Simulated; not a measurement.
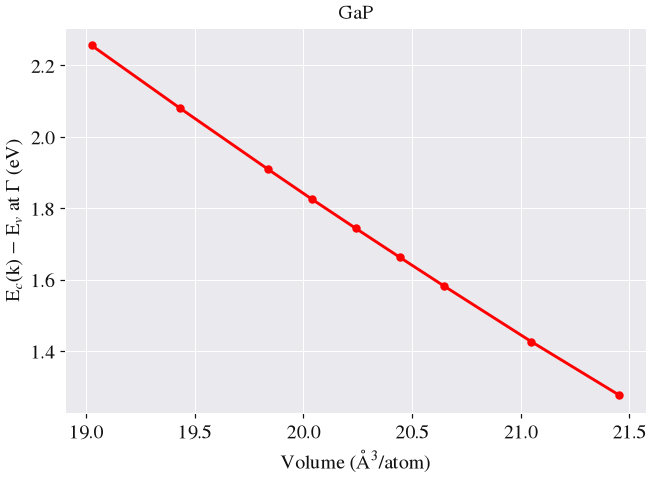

Lowest conduction level at Γ, counted from the valence-band top at Γ.

System: zincblende GaP, space group F-43m (No. 216), 2 atoms in the primitive cell. The cell is scaled uniformly. PBEsol, built-in PAW set, no spin polarisation, no spin-orbit coupling, 12×12×12 k mesh, 420 eV cutoff.

Q: How does this level move from 19.03 Å³/atom to 21.45 Å³/atom?

A: Γ falls by 0.98 eV.

Q: What is the deformation potential dE/d ln V?

A: A straight line against ln V has a slope of −8.2 eV at Γ.

The values:
| volume | Γ (eV) | pressure (GPa) |
| --- | --- | --- |
| 19.03 Å³/atom | 2.26 | 5.3 |
| 19.43 Å³/atom | 2.08 | 3.1 |
| 19.84 Å³/atom | 1.91 | 1.2 |
| 20.04 Å³/atom | 1.83 | 0.3 |
| 20.24 Å³/atom | 1.74 | −0.6 |
| 20.44 Å³/atom | 1.66 | −1.4 |
| 20.65 Å³/atom | 1.58 | −2.1 |
| 21.05 Å³/atom | 1.43 | −3.5 |
| 21.45 Å³/atom | 1.28 | −4.8 |

The smallest gap over all k points computed is 1.35, 1.39, 1.43, 1.45, 1.47, 1.49, 1.50, 1.43 and 1.28 eV in turn; it lies up to 0.90 eV under the lowest value plotted. The PAW data sets were made with another functional. Measured GaP has its conduction bottom near X; the order of its valleys hangs on the functional and the volume. LDA, GGA and most meta-GGA functionals understate gaps.

Time and hardware: 9 timed runs behind this (inputs of 2 atoms) took 4.9 to 25 s of wall time each (median 5.7 s), on one thread of Arm Neoverse V1 or Arm Neoverse V2. Launch command: `dft run input.yaml --threads 1 --pin off --max-ram 3072MiB --backend cpu --events-out ev --progress --plain --runs-dir out`. The hosts were shared with other jobs. The program was a development build.
